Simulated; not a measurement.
Cell and atoms:

```xyz
2
Lattice="2.8216 0.0000 0.0000 0.0000 2.8216 0.0000 0.0000 0.0000 4.0783" Properties=species:S:1:pos:R:3 pbc="T T T"
Ti    1.4108    1.4108    2.0391
Al    0.0000    0.0000    0.0000
```

**Describe what this structure looks like.**

The material is TiAl. Symmetry: P4/mmm (No. 123), primitive tetragonal lattice. This arrangement goes by the name CuAu (L1₀) type. One cell contains 1 Ti, 1 Al, 2 atoms in all. Ti sits among eight Al and four Ti in a cuboctahedral arrangement (2.85 Å to Al, 2.82 Å to Ti). The Al atoms are each bonded to eight Ti and four Al in a cuboctahedral arrangement (2.85 Å to Ti, 2.82 Å to Al). The bonds build a three-dimensional framework.

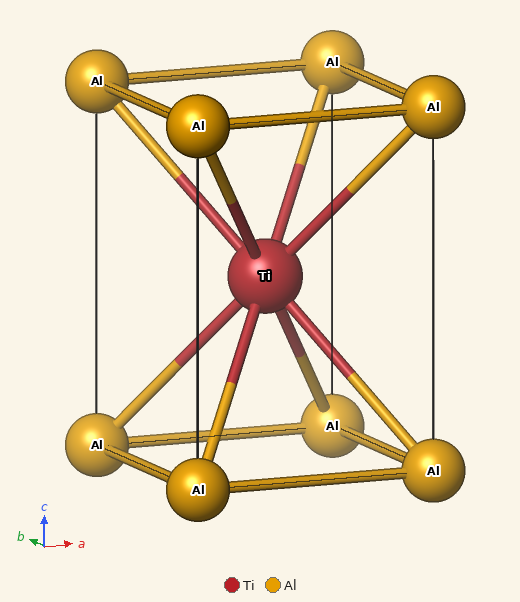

Structure drawing (ball-and-stick), viewed slightly off an axis. The frame is the conventional unit cell; atoms at its boundary are shown with their periodic copies.

The cell started as a structure listed in the Materials Project. The geometry was optimised with the program, DFT PBE, scalar-relativistic, plane waves, PAW.

The PBE cell relaxation behind this (2 atoms in its input) took 11 s of wall time on one thread (processor not recorded). The program was a development build.
